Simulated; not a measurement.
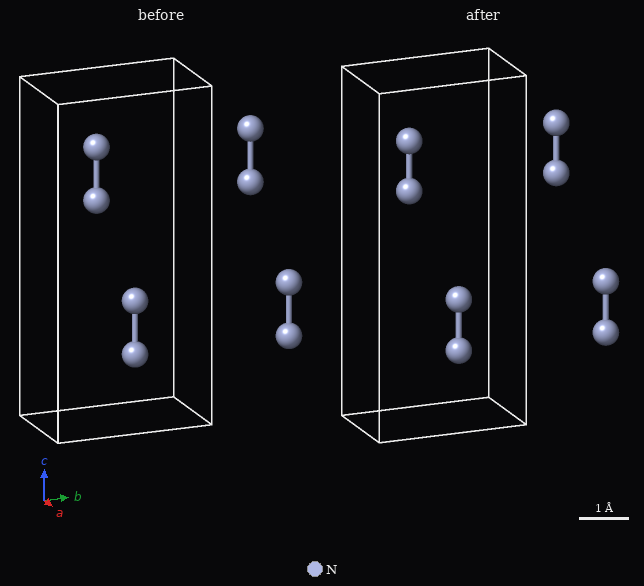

Left: a symmetric starting cell of N. Right: the same structure after one change, at the same scale. A ball-and-stick model of the cell of the calculation, repeated 1 × 2 × 1 with one cell outlined, seen slightly off an axis.

All numbers below come from DFT PBEsol, scalar-relativistic, plane waves, PAW. Set-up: plane-wave cutoff 420 eV; k-point mesh 6 × 6 × 4; occupations gaussian; smearing width 0.02 eV; no spin polarisation.

### What was changed?

The cell is strained by +3.0 % along c, −1.8 % along a, −4.2 % along [1 2 0] (volume −3.0 %) and atoms are displaced by up to 0.15 Å (root mean square over those that move 0.14 Å) relative to the cell. No relaxation follows. The starting cell wasn't computed here and needn't be at equilibrium, so the pressure needn't be due to the change alone.

### What does the change do?

Among the bonded contacts that change: N–N 1.106 → 1.037 to 1.058 Å. The space group (tolerance 0.01 Å) goes from P6_3/mmc (No. 194) to Amm2 (No. 38). The pressure is 10.2 GPa (not all of it need come from the change, since the unchanged cell can be under pressure at this level too). The principal stresses (compression positive) are 30.3 GPa along c, 0.3 GPa along [1 2 0], 0.1 GPa along a. The largest forces, 11 eV/Å, act on 2 N atoms of the calculation's cell. The forces point partly back along the displacements (cosine −0.32).

The PBEsol single point behind this (4 atoms in its input) needed 9 s of wall time on one thread (processor not recorded). Command: `dft run input.yaml --threads 1 --pin off --max-ram 1331MiB --backend cpu --events-out ev --progress --plain --runs-dir out`. The program was a development build.
